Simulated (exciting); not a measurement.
This input was run:

```xml
<input>
  <title>Os</title>
  <structure speciespath="./" tshift="false">
    <crystal scale="1">
      <basevect>5.166700197339 0.000000000000 0.000000000000</basevect>
      <basevect>-2.583350098670 4.474493624658 0.000000000000</basevect>
      <basevect>0.000000000000 0.000000000000 8.163049940546</basevect>
    </crystal>
    <species speciesfile="Os.xml" rmt="2.3">
      <atom coord="0.666666666700 0.333333333300 0.750000000000"/>
      <atom coord="0.333333333300 0.666666666700 0.250000000000"/>
    </species>
  </structure>
  <groundstate do="fromscratch" ngridk="11 11 6" rgkmax="9" gmaxvr="14" lmaxapw="10" lmaxmat="10" lmaxvr="8" xctype="GGA_PBE_SOL" stype="Fermi Dirac" swidth="0.00183747" nempty="18" ValenceRelativity="iora*" epsengy="1e-05" epspot="1e-05" maxscl="60" outputlevel="normal"/>
  <properties>
    <bandstructure>
      <plot1d>
        <path steps="80">
          <point coord="0 0 0" label="G"/>
          <point coord="0.5 0 0" label="M"/>
          <point coord="0.3333333333 0.3333333333 0" label="K"/>
          <point coord="0 0 0" label="G"/>
          <point coord="0 0 0.5" label="A"/>
          <point coord="0.5 0 0.5" label="L"/>
          <point coord="0.3333333333 0.3333333333 0.5" label="H"/>
          <point coord="0 0 0.5" label="A" breakafter="true"/>
          <point coord="0.5 0 0.5" label="L"/>
          <point coord="0.5 0 0" label="M" breakafter="true"/>
          <point coord="0.3333333333 0.3333333333 0" label="K"/>
          <point coord="0.3333333333 0.3333333333 0.5" label="H"/>
        </path>
      </plot1d>
    </bandstructure>
    <dos nwdos="300" winddos="-0.6 0.5" inttype="tetra" ngrdos="100" nsmdos="0" lmirep="true"/>
  </properties>
</input>
```

System: hcp Os, space group P6_3/mmc (No. 194), 2 atoms in the cell.

Method: PBEsol, all-electron LAPW+lo, shipped species files, valence relativity iora*, no spin polarisation, no spin-orbit coupling, 11×11×6 k mesh, Fermi-Dirac smearing of 0.05 eV (exciting sodium).

Predict the main features of the band structure and density of states. The path is Γ–M–K–Γ–A–L–H–A|L–M|K–H.

A metal: bands cross the Fermi level along this path. At M the nearest levels lie 1.84 eV below and 2.12 eV above the Fermi level. The density of states at the Fermi level is about 1.2 per eV and cell (mean within 0.25 eV), or 0.6 per atom. By projected weight, the states within 0.3 eV of the Fermi level are Os d almost alone (inside the spheres).

Spin-orbit coupling is left out, which matters for Os. Bands are joined in order of energy, so crossings between the computed points show as kinks or gaps.

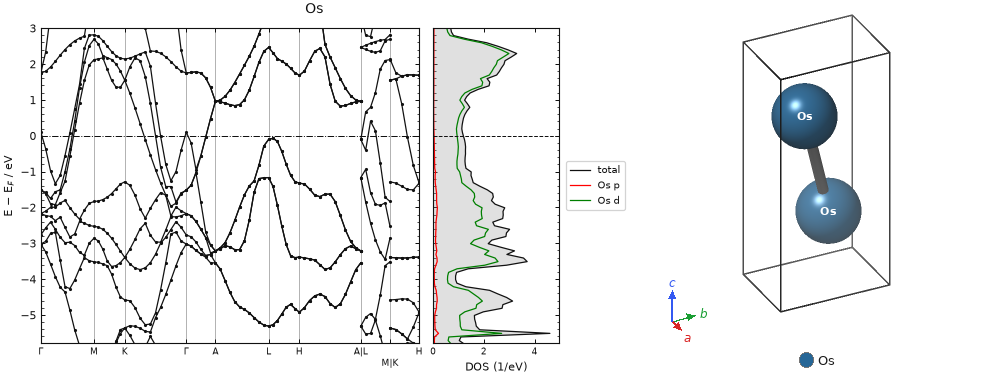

Band structure and density of states, beside the structure. Energies are counted from the Fermi level. The partial curves are projected inside the muffin-tin spheres; the rest of the total lies in parts that aren't drawn and between the spheres.

Timing: the PBEsol band structure behind this (2 atoms in its input) took 2 min (wall time) on one thread of Arm Neoverse V2. Launch command: `OMP_NUM_THREADS=1 exciting_smp`. The host was shared, so the time is rough.
